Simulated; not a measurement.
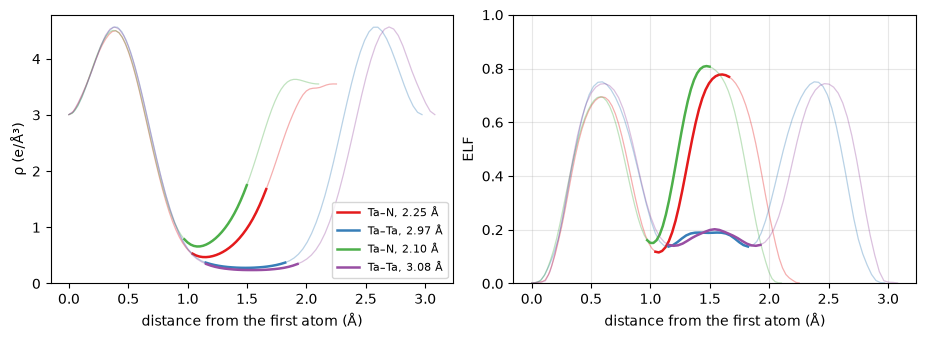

Figure 1: TaN. Valence pseudo-density and electron localisation function along straight lines between neighbouring atoms. Thin, pale parts lie inside the atomic spheres.

Space group I4/mmm (the run itself found C2/m); changed on purpose from its base cell (band edges of the strained film's bulk); computed pressure about 31 GPa in this cell.

Level of theory: DFT r2SCAN, scalar-relativistic, plane waves, PAW.

In a PAW calculation such maps are meaningful between the atoms, not at the nuclei.

Compare the contacts.

Ta–N (2.25 Å): ρ is about 0.47 e/Å³ halfway; the ELF peaks at about 0.80 in the valence shell of N, 0.6 Å from its nucleus, and is about 0.15 at the midpoint; no localised pair shows between them.
Ta–Ta (2.97 Å): ρ at the midpoint is about 0.28 e/Å³; the ELF is about 0.20 at the midpoint; no localised pair shows between them.
Ta–N (2.10 Å): the density is about 0.67 e/Å³ at the midpoint; the ELF peaks at about 0.80 in the valence shell of N, 0.6 Å from its nucleus, and drops to about 0.15 between the two atoms; no localised pair shows between them.
Ta–Ta (3.08 Å): ρ at the midpoint is about 0.24 e/Å³; the ELF is about 0.20 at the midpoint; no shared electron pair shows on this line.

Time and hardware: the r2SCAN single point behind this (2 atoms in its input) took 17 s on 2 threads of Arm Neoverse V1, with a peak memory of 0.51 GiB. Launch command: `dft run input.yaml --threads 2 --pin off --max-ram 5120MiB --backend cpu --events-out ev --progress --plain --runs-dir out`. The host was shared, so the time is rough. The program was a development build.
